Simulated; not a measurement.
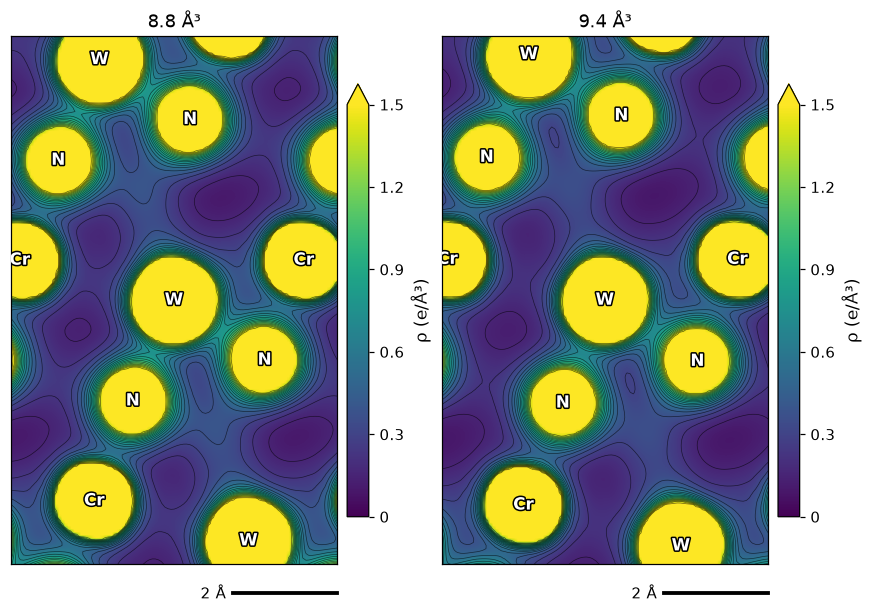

CrWN₂. The valence electron density of cells scaled evenly to different volumes (given per atom above each panel), on the (101̄) plane of each (indices in the axes of the cell below), at one length scale and on one colour scale.

A structure from a database of computed crystals, not necessarily the ambient phase; the program warned that a starting moment wasn't kept; spin-polarised, but the moments vanished.

Theory: Kohn-Sham DFT of a periodic cell, LDA, built-in PAW.

Core electrons are frozen (PAW), and the valence fields are smoothed inside the atomic spheres.

The largest cell:

```
W Cr N
1.0
     2.85691    0.00000    0.00000
    -1.42846    0.82472    5.32955
     1.42846   -2.47416    0.00000
W Cr N
1 1 2
Direct
  0.00161 0.00484 0.00161
  0.16791 0.50372 0.16791
  0.75263 0.25790 0.75263
  0.58305 0.74915 0.58305
```

| volume (Å³/atom) | Cr–N contact in the plane (Å) | ρ at its midpoint (e/Å³) | pressure (GPa) | 
| --- | --- | --- | --- |
| 8.85 | 2.062 | 0.554 | 2.1 | 
| 9.04 | 2.077 | ? | ? | 
| 9.42 | 2.105 | 0.504 | −20.6 | 

Q: Estimate the missing row, and compare with the calculation.

A: Over the known rows ln ρ falls by 2.20 per Å of Cr–N distance (the line through the two), which gives 0.536 e/Å³ at 2.077 Å; the calculation gives 0.536 e/Å³. For the pressure, a straight line in volume between the neighbouring rows gives −5.5 GPa; the calculation gives −6.4, lower because pressure rises ever faster on compression.

Wall times with 4 atoms in the input: LDA single point (2 runs), 80 to 84 s each; LDA band structure, 1.8 min. They ran on 2 threads of Intel Xeon Platinum 8375C (Ice Lake). Launch command: `dft run input.yaml --threads 2 --pin off --max-ram 5632MiB --backend cpu --events-out ev --progress --plain --runs-dir out`. The times give a sense of scale, and aren't a controlled comparison. The hosts were shared, so the times are rough. The program was a development build.
